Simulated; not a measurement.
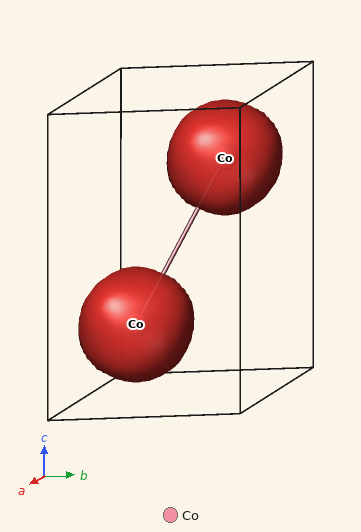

Figure 1: Co. Isosurface of the spin density (up minus down) at +0.2 e/Å³ (red), seen slightly off an axis. Sticks mark near contacts.

Space group P-3m1; a cell that goes back to a database of computed crystals (as listed there, or changed since), not necessarily the ambient phase; spin-polarised.

These are results of DFT r2SCAN, scalar-relativistic, plane waves, PAW, not measurements.

In a PAW calculation such maps are meaningful between the atoms, not at the nuclei.

```
CELL_PARAMETERS angstrom
2.47301 0.00000 0.00000
-1.23650 2.14169 0.00000
0.00000 0.00000 4.03463
ATOMIC_POSITIONS crystal
Co 0.66667 0.33333 0.25673
Co 0.33333 0.66667 0.74327
```

Question: Which atoms carry the moments, and with what signs?

Answer: The largest spin moments sit on Co: +1.9 μB (×2) in one cell of 2 atoms: parallel moments (a ferromagnetic arrangement) in this solution. The cell of the calculation (2 atoms) carries 3.5 μB of net spin moment.

Run time: a run of the r2SCAN cell relaxation behind this (2 atoms in its input) took 3.9 min (wall time) on one thread of Arm Neoverse V2, with a peak memory of 0.66 GiB. The host was shared with other jobs. The program was a development build.
